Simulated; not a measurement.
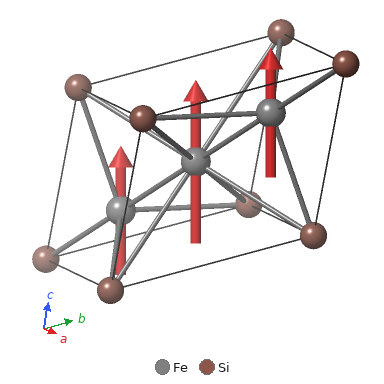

We look at a ball-and-stick model of the crystal slightly off an axis. The outline marks the simulation cell. Arrows are the site magnetic moments above 0.25 μB (those induced on non-metal atoms are left out); longer means larger, and red and blue are up and down (without spin-orbit coupling the axis itself is arbitrary).

This is the state reached for Fe3Si. Method used: unnamed code, DFT PBEsol, scalar-relativistic, plane waves, PAW. It ran with plane waves up to 420 eV, the zone sampled with 14×14×14 points, Gaussian smearing of 0.1 eV, collinear spins.

What is the magnetic arrangement?

Ferromagnetic (within this cell). Site moments: 3 Fe +1.2 to +2.5 μB. The net spin moment of the whole cell is 4.7 μB.

The structure was taken from a structure as deposited in the Crystallography Open Database. Atoms and cell were optimised with DFT PBEsol, scalar-relativistic, plane waves, PAW.

The PBEsol cell relaxation behind this (4 atoms in its input) took 2.3 min on one thread of Arm Neoverse V2. The command was `dft run input.yaml --threads 1 --pin off --max-ram 2560MiB --backend cpu --events-out ev --progress --plain --runs-dir out`. The host was shared, and the program was a development build.
